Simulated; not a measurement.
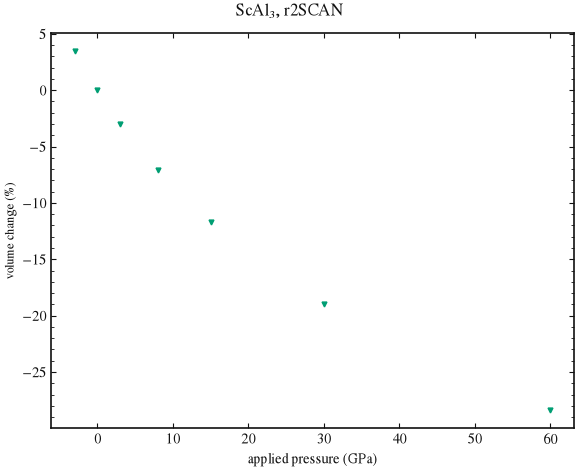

The picture above shows the volume change against applied pressure for ScAl₃, space group Pm-3m (No. 221).

Starting cell:
```
Sc Al
1.0
     4.08550    0.00000    0.00000
     0.00000    4.08550    0.00000
     0.00000    0.00000    4.08550
Sc Al
1 3
Cartesian
  0.0000 0.0000 0.0000
  2.0427 0.0000 2.0427
  0.0000 2.0427 2.0427
  2.0427 2.0427 0.0000
```

Computed with an electronic-structure code: volume, enthalpy and cell of a crystal along a series of hydrostatic pressures at zero temperature, keeping its symmetry; changes are against the given cell; the k mesh follows the cell and the gap; plane waves with PAW datasets, Γ-centred k mesh; energies extrapolated to zero smearing. Level: r2SCAN, no spin polarisation.

| setting | value |
| --- | --- |
| wave cutoff | 500 eV |
| occupations | Gaussian |
| k mesh at zero pressure | 10×10×10 |
| smearing width at zero pressure | 0.1 eV |

From this curve and the settings, what does the calculation give for the change of a and enthalpy change at the same points?

The change of a falls from 1.15 % at applied pressure −3 GPa to −10.53 % at 60 GPa. The enthalpy change rises from −0.32 eV/atom at applied pressure −3 GPa to 5.27 eV/atom at 60 GPa.

```json
{"applied pressure (GPa)": "-3", "change of a (%)": "1.15", "enthalpy change (eV/atom)": "-0.32"}
{"applied pressure (GPa)": "0", "change of a (%)": "0.00", "enthalpy change (eV/atom)": "0.00"}
{"applied pressure (GPa)": "3", "change of a (%)": "-1.00", "enthalpy change (eV/atom)": "0.31"}
{"applied pressure (GPa)": "8", "change of a (%)": "-2.42", "enthalpy change (eV/atom)": "0.82"}
{"applied pressure (GPa)": "15", "change of a (%)": "-4.05", "enthalpy change (eV/atom)": "1.49"}
{"applied pressure (GPa)": "30", "change of a (%)": "-6.78", "enthalpy change (eV/atom)": "2.84"}
{"applied pressure (GPa)": "60", "change of a (%)": "-10.53", "enthalpy change (eV/atom)": "5.27"}
```

Cost: 7 timed runs behind this (inputs of 4 atoms) took 26 to 40 s of wall time each (median 32 s), on one thread of Intel Xeon Platinum 8259CL (Skylake/Cascade Lake) or Intel Xeon Platinum 8375C (Ice Lake). Among them: r2SCAN cell relaxation, 26 s. Launch command: `dft run input.yaml --threads 1 --pin off --max-ram 2560MiB --backend cpu --events-out ev --progress --plain --runs-dir out`. The hosts were shared, and the program was a development build.
